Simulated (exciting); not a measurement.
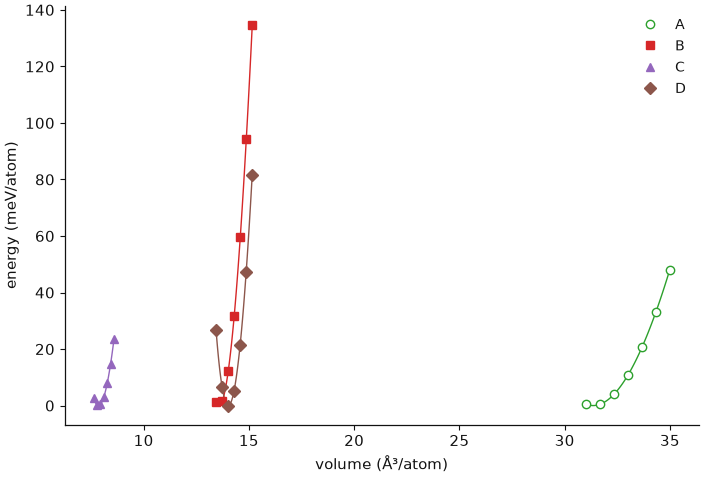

The plot gives the computed energy against volume, with one curve for each element, for Be, Rh, Tc and Y (all in space group P6_3/mmc (No. 194)). The labels are replaced by letters.

Calculation (exciting sodium): all-electron LAPW DFT, no spin polarisation; energies at scaled volumes of the given cell, shape and fractions fixed, counted from the fit's minimum, third-order Birch-Murnaghan fit. Level: PBEsol.

```tsv
setting	value
occupations	Fermi–Dirac
smearing width	0.05 eV
potentials	all electron LAPW+lo, shipped species files
```

Question: Which letter stands for which compound?

Answer: A: Y; B: Rh; C: Be; D: Tc.

Caveats: the atomic fractions, and in a volume scan the shape, are frozen while scaling, which makes layered, chain and framework solids too stiff.

Cost: 28 of the runs behind this (PBEsol equation of state; inputs of 2 atoms) took 66 s to 1.8 min of wall time each (median 88 s), on one thread of various Arm Neoverse and Intel Xeon processors. The hosts were shared with other jobs, which can slow a run.
